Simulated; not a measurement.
**Run report: Cu, single-point calculation**

The run: single-point calculation of Cu (Pmmn, 8 atoms in the cell). Method and program: DFT PBE, scalar-relativistic, plane waves, PAW, no spin polarisation.

The structure derives from an entry of the Crystallography Open Database. It belongs to a series of runs on one base structure; here: the crystal opened by +0.25 A across the cut. Figures and captions count atoms from 1; the log counts them from 0 in places.

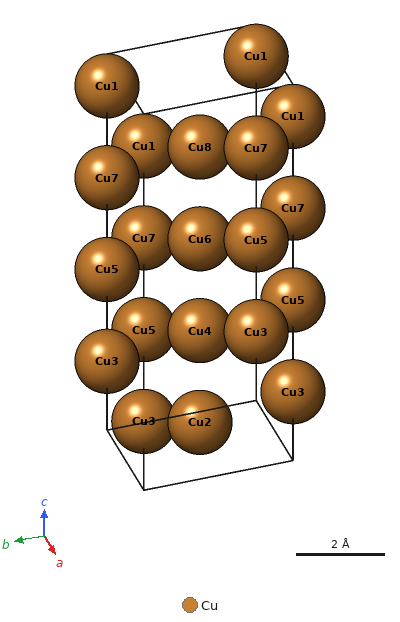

Fig. 1: The input geometry (spheres-only view of the cell of the calculation, set on other vectors, seen at an oblique angle; atoms are numbered from 1 in the order of the input). An atom can appear more than once, as a periodic image.

Key numbers

- outcome: converged
- space group (tolerance 0.01 Å): Pmmn (59)
- electrons treated: 152
- free energy: −53001.2906 eV
- Fermi energy: 16.267 eV
- gap on the k-point mesh: none (metallic)
- pressure: −0.87 GPa
- largest force (length of the vector): 0.601 eV/Å
- hardware: 2 threads of Intel Xeon @ 2.50GHz (Skylake/Cascade Lake), 189 GiB of memory available, shared host
- wall time: 2.4 min (CPU time 4.7 min)
- peak memory: 1.4 GiB

The input
```yaml
crystal:
  lattice:
    - [3.615, 0.0, 0.0]
    - [0.0, 1.8075, -1.8075]
    - [0.0, 7.4067766953, 7.4067766953]
  atoms:
    - { symbol: Cu, position: [0.0, 0.0, 0.9151247943] }
    - { symbol: Cu, position: [0.5, 0.5, 0.0610083196] }
    - { symbol: Cu, position: [0.0, 0.0, 0.1830249589] }
    - { symbol: Cu, position: [0.5, 0.5, 0.3050415981] }
    - { symbol: Cu, position: [0.0, 0.0, 0.4270582374] }
    - { symbol: Cu, position: [0.5, 0.5, 0.5490748766] }
    - { symbol: Cu, position: [0.0, 0.0, 0.6710915158] }
    - { symbol: Cu, position: [0.5, 0.5, 0.7931081551] }
basis:
  ecutwfc: 420
kpoints:
  mp_grid: { grid: [13, 18, 5] }
hamiltonian:
  xc: pbe
scf:
  occupations: { method: gaussian, width: 0.15 }
output:
  forces: true
  stress: true
  eigenvalues: true
  write_density: true
  write_potential: true
  elf: true
  volumetric_format: npy
```

Launched with:
```bash
dft run input.yaml --threads 2 --pin off --max-ram 5120MiB --backend cpu --events-out ev --progress --plain --runs-dir out
```

Log
```
Engine: dft, x86_64-unknown-linux-gnu
Pseudopotentials: kind: paw
Pseudopotential: Cu, paw, valence charge 19, recommended cutoff 420 eV (normal), Cu.paw
Functional definition: PBE
  parameter kappa = 0.804
  parameter beta = 0.06672455060314922
  exchange = pbe_x(kappa = kappa, mu = beta*pi^2/3)
  correlation = pbe_c(beta = beta)
Crystal: 8 atoms, lattice volume = 96.793 Å³
Basis set: ecut = 420 eV, 1919 PW (Γ), exchange–correlation on 50×36×144 points (8 copies of the dense FFT grid, shifted against one another)
Bands: 92, of which v1, the nominal top of the filled ones, is band 76 counted from 1 (75 counted from 0)
Symmetry: 8 space group operations
Space group: Pmmn (ITA 59), of the structure as read, at distance tolerance 4.6e-5 Å
k-points: 210 of 1170
Non-local potential: Cu, projectors of the file, l = 0: 3, l = 1: 2, l = 2: 3, l = 3: 1
PAW form: soft (Blöchl's): semilocal exchange-correlation on the pseudo side does not see the compensation charge
PAW one-centre angular grid: Cu, 590 points (default); XC on 64 Gauss nodes
Initial density: superposition of atomic densities (neutral atoms: chi_scale 0, normalization atom), corrected by the library's trained network
Initial wavefunctions: pseudopotential atomic-orbital guess
Functional: x = pbe(κ = 0.804, μ = 0.2195149727645171), c = pbe(β = 0.06672455060314922)
SCF iter   1: F=—  HF=-53001.290068 eV  |F-HF|=—  |Δ(HF+E_count)|=         —  Δρ=1.25e-3  dr2=3.93e-3  ethr=1.77e-3  ⟨swp⟩=4.8  Hψ=61418  notcnv=0  defer=679
preconditioner: auto → Kerker (q_TF=auto, 2.941 Å⁻¹)  [metal: Δε(μ)=0.005 eV  Ē_g=10.327 eV  σ=0.150 eV  W_gap=0.02  n_scr=32 (ndim 8)  ℏωp=35.4 eV  f_vac=0.000  D(μ)=2.57/eV (n_scr^D=16)]
SCF iter   2: F=—  HF=-53001.290529 eV  |F-HF|=—  |Δ(HF+E_count)|=   4.60e-4  Δρ=5.81e-4  dr2=1.68e-3  ethr=2.58e-6  ⟨swp⟩=1.9  Hψ=29126  notcnv=0  defer=680
SCF iter   3: F=—  HF=-53001.290575 eV  |F-HF|=—  |Δ(HF+E_count)|=   4.62e-5  Δρ=4.11e-4  dr2=7.27e-4  ethr=1.10e-6  ⟨swp⟩=1.0  Hψ=17279  notcnv=0  defer=680
SCF iter   4: F=—  HF=-53001.290521 eV  |F-HF|=—  |Δ(HF+E_count)|=   5.37e-5  Δρ=1.29e-4  dr2=6.43e-5  ethr=4.78e-7  ⟨swp⟩=1.0  Hψ=17280  notcnv=0  defer=680
SCF iter   5: F=—  HF=-53001.290559 eV  |F-HF|=—  |Δ(HF+E_count)|=   3.85e-5  Δρ=4.76e-5  dr2=6.48e-6  ethr=4.23e-8  ⟨swp⟩=1.1  Hψ=17808  notcnv=0  defer=680
SCF iter   6: F=—  HF=-53001.290559 eV  |F-HF|=—  |Δ(HF+E_count)|=   5.81e-7  Δρ=2.01e-5  dr2=4.48e-7  ethr=4.26e-9  ⟨swp⟩=2.1  Hψ=25403  notcnv=0  defer=680
SCF iter   7: F=—  HF=-53001.290559 eV  |F-HF|=—  |Δ(HF+E_count)|=   3.06e-8  Δρ=1.24e-5  dr2=2.27e-7  ethr=6.58e-11  ⟨swp⟩=11.6  Hψ=140285  notcnv=0
SCF iter   8: F=-53001.290559 eV  HF=-53001.290559 eV  |F-HF|=1.98e-8  |Δ(HF+E_count)|=   2.81e-8  Δρ=5.05e-6  dr2=2.31e-8  ethr=6.58e-11  ⟨swp⟩=6.1  Hψ=114339  notcnv=0
SCF 1 converged in 8 iterations: F = -53001.290559 eV  dr2 = 2.31e-8
  greatest PAW one-centre occupation: 1.000 electrons in one spin orbital (limit 2), on the Cu atom at site 1 (counted from 0), in its partial waves of l = 0
```

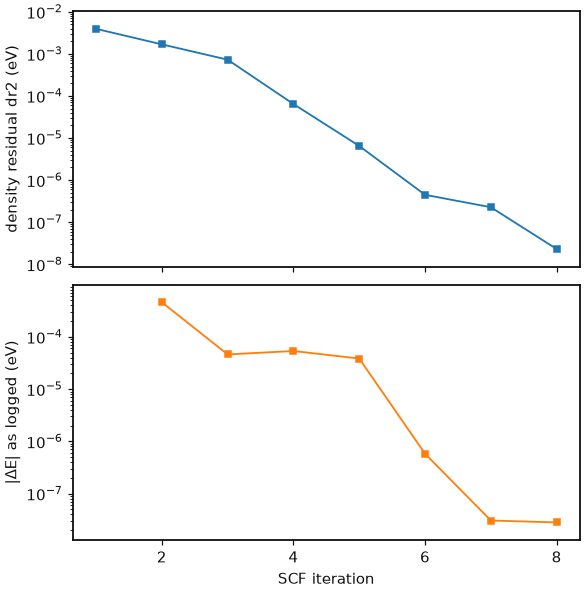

Fig. 2: Convergence of the self-consistent field: density residual dr2 and size of the energy change against the SCF iteration. The residual falls at every step.

```
SCF converged after 8 iterations
Free energy (F): -53001.290559 eV
Harris-Foulkes:  -53001.290559 eV  (|F-HF|=1.98e-8)
Internal energy: -53001.261681 eV  (E = F + TS)
E sigma→0 (E₀):  -53001.276120 eV
Entropy (-TS):   -0.028878 eV (-3.610 meV/atom)
Fermi energy:    16.267496 eV
--- Per-component energies (eV) ---
  E_band       = -2943.833373
  E_kinetic    = 2397.673191
  E_local      = -32940.765982  (includes V_loc(G=0)·N_el)
  E_nonlocal   = 3120.501070
  E_hartree    = 14509.998370
  E_xc         = -715.196132
  E_vxc        = -922.852608  (∫ρ·V_xc dr)
  E_paw        = -13304.973528  (= ΣΔE_a)
  E_vpaw       = -3618.379609  (= ΣTr[D̂ρ^β])
  E_aug_tail   = 0.002246  (compensation charges beyond the density's cutoff)
  E_ewald      = -26068.500916
  E_smearing   = -0.028878  (= −TS)
  E_closure    = -0.000000  (closes the sum)
  Σ components = -53001.290559   (vs F -53001.290559, Δ=0.00e0)
--- Forces (eV/Å), atoms counted from 1 ---
  atom   1  Cu     0.00000000     0.42512367     0.42512367
  atom   2  Cu     0.00000000    -0.42512367    -0.42512367
  atom   3  Cu     0.00000000    -0.20309915    -0.20309915
  atom   4  Cu     0.00000000    -0.02313871    -0.02313871
  atom   5  Cu     0.00000000     0.00784818     0.00784818
  atom   6  Cu     0.00000000    -0.00784818    -0.00784818
  atom   7  Cu     0.00000000     0.02313871     0.02313871
  atom   8  Cu     0.00000000     0.20309915     0.20309915
  max |Σ_I F_I| component: 5.55e-17 eV/Å
--- Stress (GPa, compression-positive) ---
       -0.770039       0.000000       0.000000
        0.000000      -0.914287      -1.442773
        0.000000      -1.442773      -0.914287
  P = ⅓ Tr σ = -0.8662 GPa (-8.662 kbar)
--- Band table (eV; the first three rows and the last of 210) ---
  k-point 0: bands = ["-96.3149", "-96.3093", "-96.3031", "-96.2996", "-96.2579", "-96.2578", "-96.1633", "-96.1591", "-53.7242", "-53.7028", "-53.6998", "-53.6948", "-53.6794", "-53.6741", "-53.6643", "-53.6573", "-53.6546", "-53.6467", "-53.6412", "-53.6303", "-53.6279", "-53.6239", "-53.6160", "-53.6144", "-53.6048", "-53.6046", "-53.5350", "-53.5344", "-53.5194", "-53.5166", "-53.5121", "-53.5099", "6.9931", "8.3068", "8.5560", "11.4625", "11.5093", "11.5817", "11.9186", "11.9706", "12.1429", "12.2214", "12.3428", "12.8163", "12.8181", "12.9465", "12.9920", "13.0442", "13.0536", "13.2567", "13.3117", "13.3175", "13.4613", "13.4662", "13.5234", "13.6141", "13.6542", "13.6669", "13.8071", "13.8137", "13.9325", "13.9638", "14.0930", "14.1088", "14.1226", "14.1943", "14.2650", "14.2850", "14.3116", "14.3706", "14.6145", "14.6593", "14.6660", "14.8222", "14.8228", "15.7588", "15.8529", "17.8783", "20.4485", "20.7267", "21.2818", "21.6504", "23.4072", "24.0564", "24.0768", "25.6369", "25.8827", "26.8893", "27.0681", "28.4890", "29.4404", "31.2868"]
  k-point 1: bands = ["-96.3149", "-96.3093", "-96.3031", "-96.2996", "-96.2579", "-96.2578", "-96.1633", "-96.1590", "-53.7242", "-53.7029", "-53.6998", "-53.6947", "-53.6794", "-53.6740", "-53.6643", "-53.6574", "-53.6546", "-53.6469", "-53.6412", "-53.6303", "-53.6275", "-53.6242", "-53.6169", "-53.6134", "-53.6048", "-53.6046", "-53.5350", "-53.5344", "-53.5194", "-53.5166", "-53.5121", "-53.5099", "7.0455", "7.9361", "9.0166", "10.9740", "11.4970", "11.8761", "11.9266", "11.9561", "12.1716", "12.2343", "12.3899", "12.7997", "12.8337", "12.8439", "12.9864", "13.0864", "13.1430", "13.2467", "13.3167", "13.3245", "13.3988", "13.4344", "13.4624", "13.4970", "13.7073", "13.7968", "13.8217", "13.9094", "13.9360", "13.9847", "14.0250", "14.1020", "14.1179", "14.1898", "14.2330", "14.2620", "14.4100", "14.4597", "14.5574", "14.6475", "14.7053", "14.7302", "14.8153", "15.2769", "16.5429", "18.0272", "19.7679", "19.9983", "21.4899", "23.0094", "23.4346", "23.8295", "24.4063", "24.5911", "26.1384", "26.9917", "27.7483", "28.0230", "29.5179", "30.7433"]
  k-point 2: bands = ["-96.3149", "-96.3093", "-96.3031", "-96.2996", "-96.2578", "-96.2578", "-96.1633", "-96.1591", "-53.7242", "-53.7029", "-53.6998", "-53.6947", "-53.6793", "-53.6739", "-53.6643", "-53.6575", "-53.6546", "-53.6471", "-53.6412", "-53.6303", "-53.6267", "-53.6249", "-53.6178", "-53.6125", "-53.6048", "-53.6046", "-53.5350", "-53.5343", "-53.5194", "-53.5167", "-53.5121", "-53.5099", "7.1825", "7.5878", "9.6417", "10.3300", "11.5428", "11.7720", "11.9510", "12.0928", "12.2077", "12.2894", "12.4921", "12.6847", "12.8026", "12.8406", "13.0432", "13.1192", "13.2159", "13.2352", "13.2536", "13.3265", "13.3357", "13.3796", "13.4464", "13.4637", "13.7787", "13.7943", "13.8156", "13.9367", "13.9727", "14.0077", "14.0853", "14.1074", "14.1104", "14.2067", "14.2109", "14.3526", "14.4796", "14.4994", "14.5113", "14.5942", "14.6447", "14.7555", "14.7926", "14.9080", "17.4978", "18.4151", "18.6798", "19.0794", "22.4404", "23.4822", "23.5045", "23.6103", "24.6356", "24.8459", "25.4544", "26.4056", "28.2708", "29.0768", "29.6416", "29.7283"]
  k-point 209: bands = ["-96.3034", "-96.3034", "-96.3005", "-96.3005", "-96.2535", "-96.2535", "-96.1568", "-96.1568", "-53.7287", "-53.7287", "-53.7124", "-53.7124", "-53.6906", "-53.6906", "-53.6829", "-53.6829", "-53.6634", "-53.6634", "-53.6574", "-53.6574", "-53.6444", "-53.6444", "-53.6312", "-53.6312", "-53.6114", "-53.6114", "-53.5665", "-53.5665", "-53.5219", "-53.5219", "-53.5198", "-53.5198", "11.3833", "11.3833", "11.6547", "11.6547", "12.2396", "12.2396", "12.4023", "12.4023", "12.4910", "12.4910", "12.6233", "12.6233", "12.8982", "12.8982", "13.0154", "13.0154", "13.0612", "13.0612", "13.1431", "13.1431", "13.3547", "13.3547", "13.5626", "13.5626", "13.7288", "13.7288", "14.0245", "14.0245", "14.0539", "14.0539", "14.1058", "14.1058", "14.6557", "14.6557", "14.6642", "14.6642", "14.7047", "14.7047", "14.7556", "14.7556", "16.2058", "16.2058", "16.8710", "16.8710", "19.8910", "19.8910", "20.1622", "20.1622", "20.2775", "20.2775", "20.7344", "20.7344", "21.3570", "21.3570", "21.8988", "21.8988", "25.6716", "25.6716", "26.3410", "26.3410"]
```

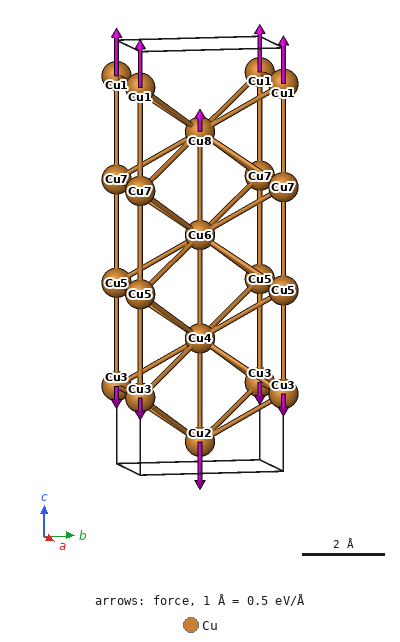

Fig. 3: Forces on the atoms as pink arrows (ball-and-stick view of the cell of the calculation, set on other vectors, seen slightly off an axis; atoms are numbered from 1 in the order of the input); the smallest are left out. The largest act on Cu1, Cu2 (0.60 eV/Å); Cu3, Cu8 (0.29 eV/Å). The geometry is not a stationary point of this energy.

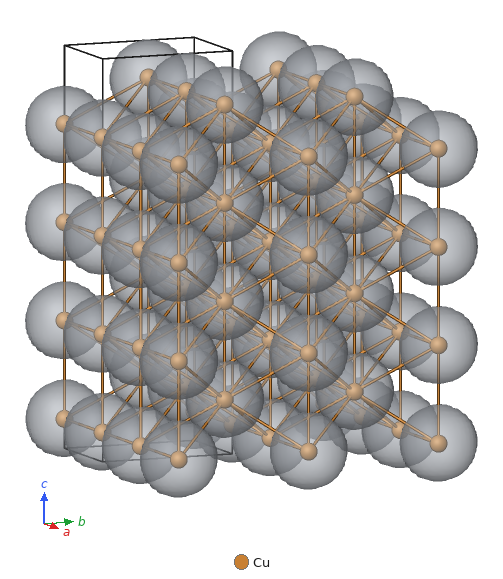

Fig. 4: Isosurface of the valence electron density at 0.4 e/Å³ (grey), seen slightly off an axis. Sticks mark near contacts. The outline is the cell set on symmetry axes. At this value the density breaks into separate islands; it holds about 90 % of the electrons treated as valence (semicore included). It is pinched off along the Cu–Cu (2.56 Å), Cu–Cu (2.69 Å) and Cu–Cu (2.81 Å) contacts. On the grid the lowest density along these lines, outside the cores, is 0.27 e/Å³ (Cu–Cu, 2.56 Å), 0.21 e/Å³ (Cu–Cu, 2.69 Å) and 0.19 e/Å³ (Cu–Cu, 2.81 Å). The fields are those of the smooth PAW valence density.

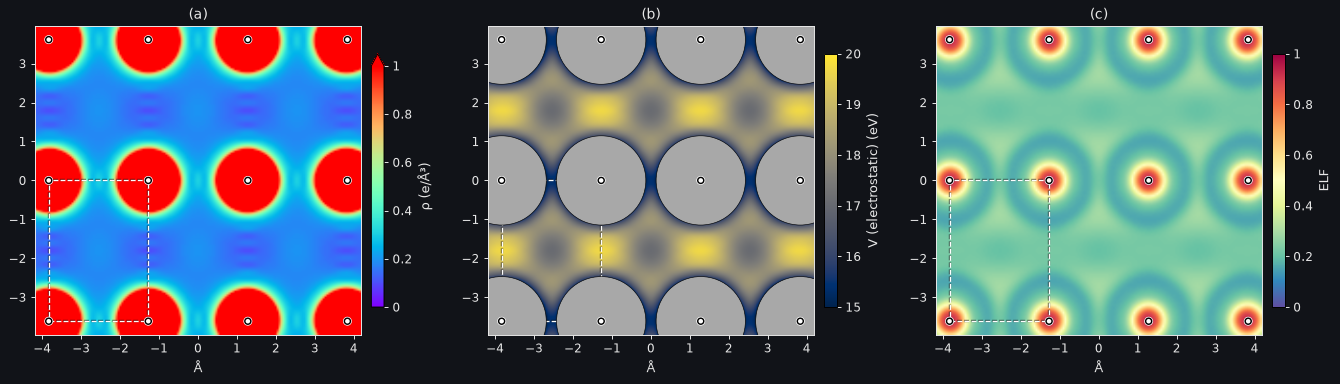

Fig. 5: (a) valence electron density; (b) electrostatic potential (local pseudopotential plus Hartree) felt by an electron; (c) electron localisation function on the (001) plane of the conventional cell. Circles mark the nuclei in the plane (Cu). Grey discs, where drawn, cover atomic cores. Cu–Cu (2.56 Å): ρ at the midpoint is about 0.31 e/Å³, with its minimum of 0.26 e/Å³ about 1.1 Å from Cu; the ELF is about 0.20 at the midpoint; no localised pair between them. Away from the nuclei the density in this plane falls to 0.1 e/Å³ at its lowest. The strong features right at Cu lie inside the PAW spheres (semicore, d or f shells) and say nothing about bonding. Outside the cores the potential energy rises away from the atoms and is highest about 1.8 Å from the nearest atoms; outside the discs it spans about 5 eV, and its zero is arbitrary.
